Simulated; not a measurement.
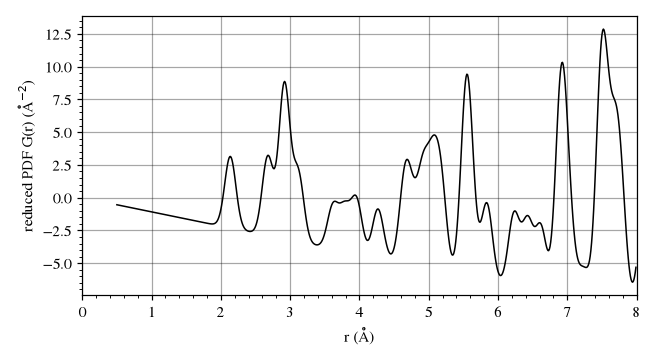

Simulated X-ray pair distribution function, G(r) = R(r)/r − 4πρ₀r, summed over the atomic distances of the structure with each pair weighted by the product of the atomic numbers (X-ray weights at Q = 0); every distance is a Gaussian of σ = 0.08 Å. There is no Q-range truncation.

Candidate structures:

A. 
```xyz
3
Lattice="2.9194 0.0000 0.0000 -1.4597 2.5283 0.0000 0.0000 0.0000 4.7130" Properties=species:S:1:pos:R:3 pbc="T T T"
Ti    1.4597    0.8428    1.3137
Ti    0.0000    1.6855    3.3993
O     0.0000    0.0000    0.0000
```

B. 
Space group Cc (No. 9). a = 4.689 Å, b = 3.427 Å, c = 5.132 Å, α = 90.00°, β = 99.65°, γ = 90.00°
```
atom  site  symmetry       x       y       z
  Cu    4a         1  0.2500  0.2468  0.0000
   O    4a         1  0.4885  0.9171  0.2537
```

All cells are input geometries of electronic-structure calculations (not necessarily at equilibrium).

Q: Which candidate gives this PDF?

A: Candidate A, Ti2O, P-3m1 (first clear peaks at 2.14 Å (Ti–O) and 2.68 Å (Ti–Ti)). B would give first clear peaks at 1.95 Å (Cu–O) and 2.90 Å (Cu–Cu, Cu–O).

Of two timed runs behind this (inputs of 3 to 4 atoms), the shorter needed 12 s of wall time and the longer 28 s, on 2 threads (processor not recorded). The program was a development build.
